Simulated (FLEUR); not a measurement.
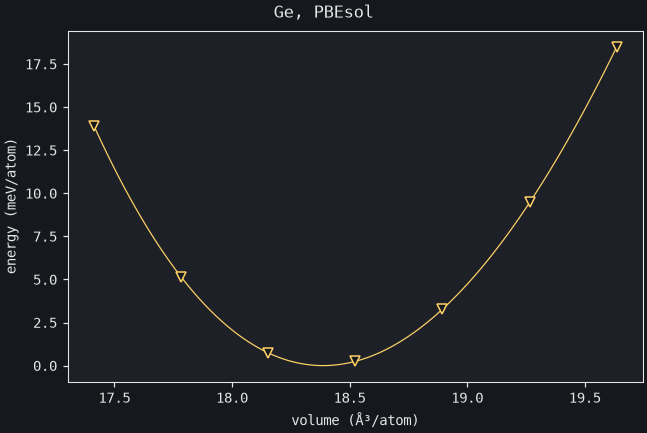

Calculation (FLEUR MaX-R8.1 (later development tree)): all-electron LAPW DFT, no spin polarisation; energies at scaled volumes of the given cell, shape and fractions fixed, counted from the fit's minimum, third-order Birch-Murnaghan fit. Level: PBEsol.

```tsv
setting	value
k mesh	11×11×11
occupations	Fermi–Dirac
smearing width	0.05 eV
potentials	all electron
program settings	basis FLAPW, kmax 4.34 1/bohr
```

Cell as given: a = 3.900 Å, b = 3.900 Å, c = 3.900 Å, α = 97.38°, β = 97.38°, γ = 138.01°; 2 atoms.

Energy against volume for Ge, space group I4_1/amd (No. 141).

A third-order Birch–Murnaghan fit gives V0 = 18.39 Å³/atom, B0 = 78.5 GPa and B′ = 4.3. The energy is 13.92 meV/atom at volume 17.41 Å³/atom and 18.51 meV/atom at 19.64 Å³/atom; the lowest computed point is at volume 18.52 Å³/atom (0.26 meV/atom).

Caveats: the atomic fractions, and in a volume scan the shape, are frozen while scaling, which makes layered, chain and framework solids too stiff.
